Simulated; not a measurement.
System: Al₁₇TlN₁₈ (cell with a defect).

```cif
data_structure
_symmetry_space_group_name_H-M 'P 1'
_symmetry_Int_Tables_number 1
_cell_length_a 7.3875
_cell_length_b 7.3875
_cell_length_c 7.3875
_cell_angle_alpha 78.925
_cell_angle_beta 78.925
_cell_angle_gamma 78.925
_cell_volume 383.23
loop_
_atom_site_label
_atom_site_type_symbol
_atom_site_fract_x
_atom_site_fract_y
_atom_site_fract_z
_atom_site_occupancy
Tl1 Tl 0.38727 0.05335 0.05349 1
Al1 Al 0.05298 0.39185 0.05496 1
Al2 Al 0.38886 0.71893 0.39202 1
Al3 Al 0.38886 0.39186 0.71910 1
Al4 Al 0.05298 0.05476 0.39202 1
Al5 Al 0.72589 0.71895 0.05496 1
Al6 Al 0.72352 0.38941 0.38960 1
Al7 Al 0.05714 0.72307 0.72325 1
Al8 Al 0.72588 0.05477 0.71912 1
Al9 Al 0.10499 0.11051 0.77109 1
Al10 Al 0.77921 0.44513 0.77839 1
Al11 Al 0.10500 0.77092 0.11069 1
Al12 Al 0.11229 0.44513 0.44532 1
Al13 Al 0.78590 0.11235 0.11252 1
Al14 Al 0.44459 0.77093 0.77111 1
Al15 Al 0.44645 0.45187 0.11255 1
Al16 Al 0.77920 0.77820 0.44531 1
Al17 Al 0.44643 0.11236 0.45203 1
N1 N 0.24217 0.90809 0.90826 1
N2 N 0.93183 0.26264 0.92740 1
N3 N 0.26129 0.59777 0.26283 1
N4 N 0.26130 0.26265 0.59795 1
N5 N 0.93181 0.92721 0.26282 1
N6 N 0.59673 0.59775 0.92738 1
N7 N 0.59571 0.26163 0.26182 1
N8 N 0.92898 0.59490 0.59508 1
N9 N 0.59673 0.92720 0.59792 1
N10 N 0.31047 0.35204 0.97656 1
N11 N 0.98076 0.64670 0.98356 1
N12 N 0.31046 0.97637 0.35220 1
N13 N 0.31744 0.64670 0.64688 1
N14 N 0.98531 0.31691 0.31710 1
N15 N 0.68603 0.97638 0.97658 1
N16 N 0.65099 0.65119 0.31710 1
N17 N 0.98075 0.98338 0.64689 1
N18 N 0.65100 0.31691 0.65138 1
```

Theory: DFT PBE, scalar-relativistic, plane waves, PAW.

Predict the valence pseudo-density and electron localisation function between the atoms.

Answer. Al–N (1.88 Å): the density is about 0.7 e/Å³ at the midpoint; the ELF peaks at about 0.90 between the atoms, as expected for a polar covalent bond.
Tl–N (2.19 Å): ρ at the midpoint is about 0.65 e/Å³; the ELF peaks at about 0.75 in the valence shell of N, 0.7 Å from its nucleus, and drops to about 0.20 between the two atoms (no shared electron pair shows on this line).
Al–N (1.92 Å): the density is about 0.65 e/Å³ at the midpoint; the ELF peaks at about 0.90 between the atoms (a polar covalent bond).

Metal or insulator at this level of theory?

Answer. It is gapped, with a Kohn–Sham gap of 3.8 eV at the computed k-points (the band edges may lie off the mesh, which would make the gap smaller).

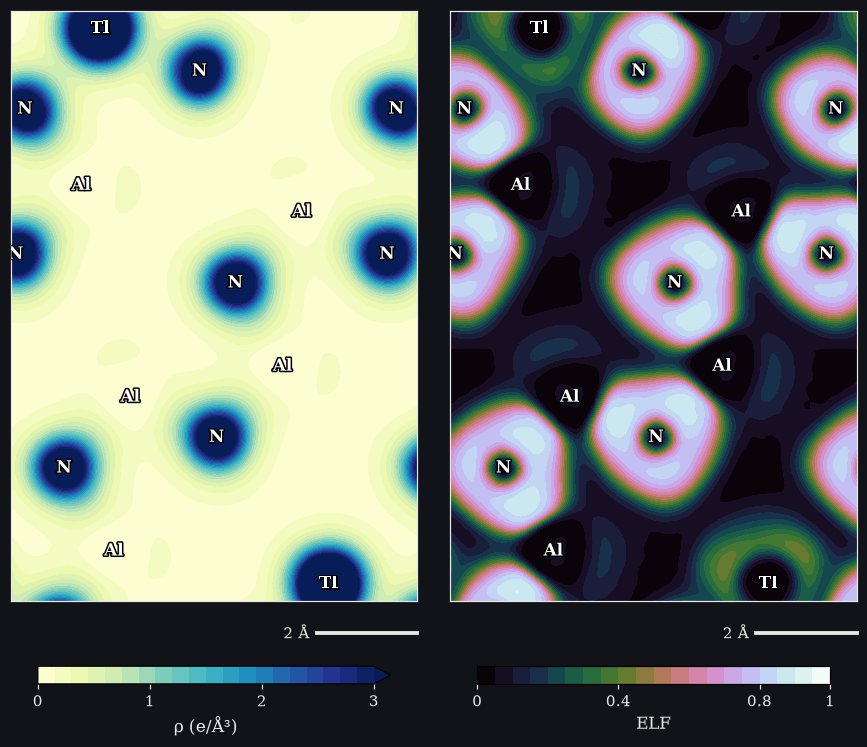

Computed valence pseudo-density and electron localisation function on the (011̄) plane of the calculation cell, in this order. 

The PBE relaxation behind this (36 atoms in its input) took 36 s of wall time on 4 threads of Arm Neoverse V2, with a peak memory of 1.1 GiB. Command: `dft run input.yaml --threads 4 --pin off --max-ram 10240MiB --backend cpu --events-out ev --progress --plain --runs-dir out`. The host was shared, and the program was a development build.
